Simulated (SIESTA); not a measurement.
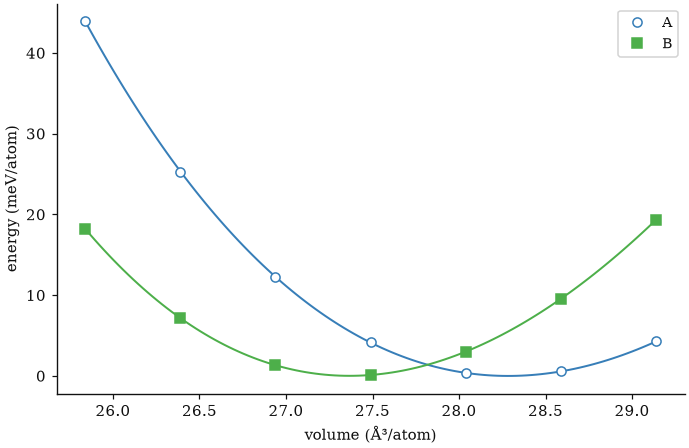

The plot gives the computed energy against volume, with one curve for each functional, for InAs (space group F-43m). The labels are replaced by letters. In alphabetical order the cases are: LDA; PBEsol.

How it was computed, with SIESTA 5.4.2: DFT in numerical atomic orbitals with pseudopotentials, no spin polarisation; energies at scaled volumes of the given cell, shape and fractions fixed, counted from the fit's minimum, third-order Birch-Murnaghan fit. All runs: no spin polarisation.

- k mesh: 8×8×8
- occupations: Fermi–Dirac
- smearing width: 0.05 eV
- potentials: PseudoDojo 0.4 standard, converted to PSML, two zetas on semicore shells

Which letter stands for which functional?

Answer. A: PBEsol; B: LDA.

Caveats: mulliken charges of long orbitals.

Timing: 16 timed runs behind this (inputs of 2 atoms) needed 30 s to 5.4 min of wall time each (median 44 s), on one thread of Arm Neoverse V1 or Intel Xeon 6975P-C (Granite Rapids). The hosts were shared with other jobs, which can slow a run.
